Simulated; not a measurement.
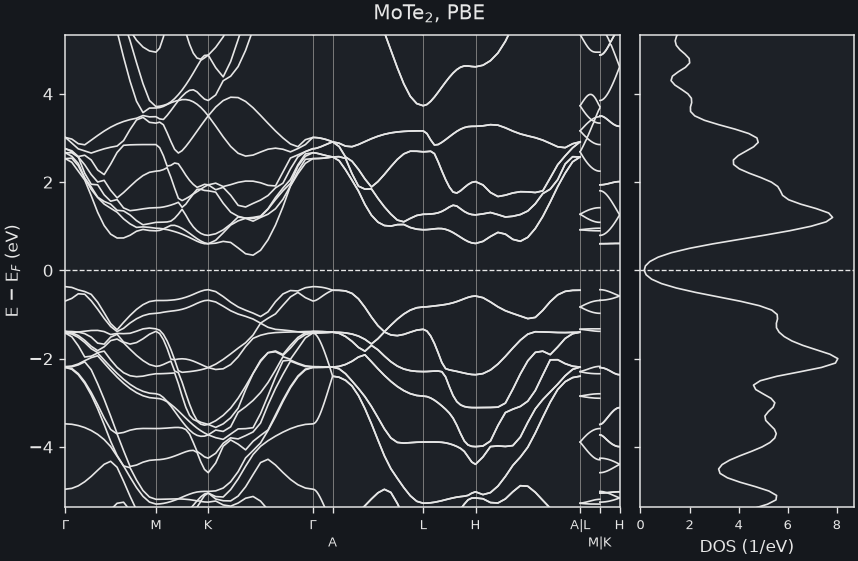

Band structure and density of states. Energies are counted from the Fermi level. The DOS curve is built from the levels of the k mesh with Gaussians 0.55 eV wide, which also blur the band edges; ripples of that width can come from the mesh.

> What lattice type does the k path imply?

A hexagonal (primitive) lattice: the path Γ–M–K–Γ–A–L–H–A|L–M|K–H runs through the special points of its Brillouin zone.

The material is MoTe₂, space group P6_3/mmc, 6 atoms in the cell; a = 3.518 Å, c = 13.974 Å (hexagonal axes).

PBE, built-in PAW, no spin polarisation, no spin-orbit coupling, 9×9×2 k mesh, 420 eV cutoff, Fermi-Dirac smearing of 0.05 eV.

> What does the band structure say about the gap?

The material is gapped. The gap along this path is 0.71 eV and indirect, from the valence-band top at Γ to the conduction-band bottom between K and Γ; the smallest direct gap is 1.04 eV, at K. At K the top valence band lies only 0.07 eV lower.

> How many bands meet at the valence-band top?

The top valence level at Γ is a single band, not degenerate (spin aside).

Spin-orbit coupling is left out, which matters for Te and Mo. LDA, GGA and most meta-GGA functionals understate gaps.

Timing: the PBE band structure behind this (6 atoms in its input) took 33 s (wall time) on 2 threads of Intel Xeon at 2.5 GHz (Skylake/Cascade Lake), with a peak memory of 0.8 GiB. Launch command: `dft run input.yaml --threads 2 --pin off --max-ram 5632MiB --backend cpu --events-out ev --progress --plain --runs-dir out`. The host was shared, and the program was a development build.
